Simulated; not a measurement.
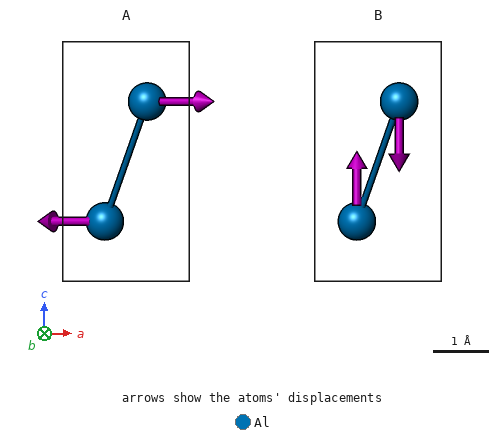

Modes of a crystal of Al relaxed at 22 GPa, space group P6₃/mmc (No. 194), at the zone centre (one member of each degenerate set). The purple arrows are the displacements of the atoms (eigenvector over the root of the mass), of arbitrary overall length and sign. A ball-and-stick model of the cell of the calculation, seen along the b axis.

Level of theory: DFT PBEsol, scalar-relativistic, plane waves, PAW.

The frequencies depend somewhat on the k-mesh and the smearing.

Q: Which are infrared-active and which Raman-active?

A: A is E₂g, Raman-active by symmetry (204 cm⁻¹). B is B₁g, silent by symmetry (neither infrared- nor Raman-active) (439 cm⁻¹). The crystal has a centre of inversion, so no mode is both. In a metal the free carriers screen the infrared response.

Cost: the PBEsol phonon run behind this took 11 s on one thread of Intel Xeon 6975P-C (Granite Rapids), with a peak memory of 0.63 GiB. The host was shared with other jobs. The program was a development build.
